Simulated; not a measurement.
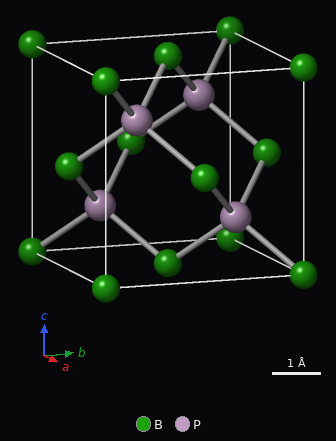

Phonons of solid BP relaxed at 20 GPa, at the zone centre. Style: ball-and-stick. Shown: the conventional cell (4 times the calculation's cell), slightly off an axis. Lengths and directions refer to the drawn axes.

These are results of DFT PBE, scalar-relativistic, plane waves, PAW, not measurements. (plane-wave cutoff 420 eV; k-point mesh 10 × 10 × 10; occupations fixed; target pressure 20 GPa; no spin polarisation)

Frequencies are those without the non-analytic (LO–TO) term.

### Give the spectrum at this point.

The calculation's cell holds 2 atoms, so there are 3 optical modes, in 1 level. The optical modes span T₂. No level is unstable.

```json
{"level": "1", "symmetry": "T₂", "frequency (cm⁻¹)": "885", "activity": "infrared- and Raman-active"}
```

The modes drawn as arrows (one member of each degenerate set):

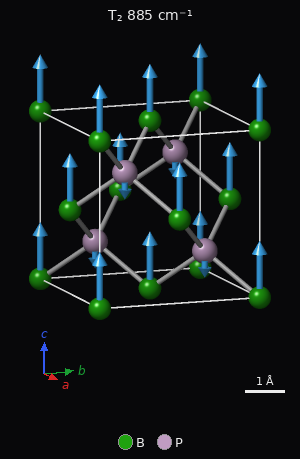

Cost: the PBE phonon run behind this took 43 s (wall time) on one thread of Arm Neoverse N1, with a peak memory of 0.43 GiB. The host was shared, so the time is rough. The program was a development build.
